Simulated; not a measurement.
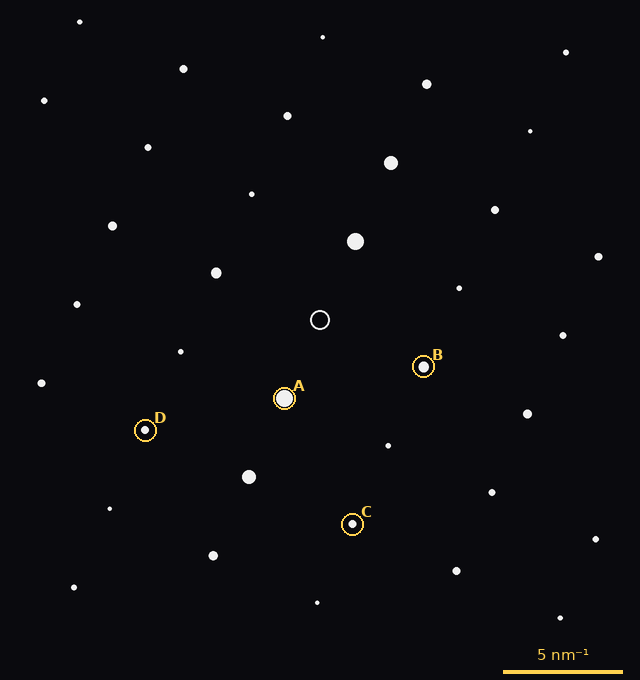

Simulated selected-area electron diffraction pattern (80 kV, kinematic approximation, thin crystal, B = 0.3 Å² for all atoms). The zone axis points towards the electron source and the pattern is seen from the source side.

The sample is Sr2RuO4, space group I4/mmm (No. 139), a = 3.887 Å, c = 12.747 Å. Structure: the input geometry of an electronic-structure calculation (not necessarily at equilibrium).

```csv
atom,site,symmetry,x,y,z
O,4c,mmm.,0.5000,0.0000,0.0000
Sr,4e,4mm,0.0000,0.0000,0.3538
Ru,2a,4/mmm,0.0000,0.0000,0.0000
O,4e,4mm,0.0000,0.0000,0.1625
```

Spot A is indexed -1 1 0 and spot B -1 -1 4.

Q: Index the other marked spots.

A: C = 2A + B = -3 1 4 (d = 1.147 Å). D = 2A − B = -1 3 -4 (d = 1.147 Å).

Q: Find the zone axis.

A: The cross product of A and B is parallel to [221]; every spot obeys hu + kv + lw = 0.

Q: What are the spacings of A and B and the angle between them?

A: d(A) = 2.748 Å, d(B) = 2.081 Å, and the angle is 90.0°.

The run behind this (7 atoms in its input) took 16 s (wall time) on 2 threads (processor not recorded). The program was a development build.
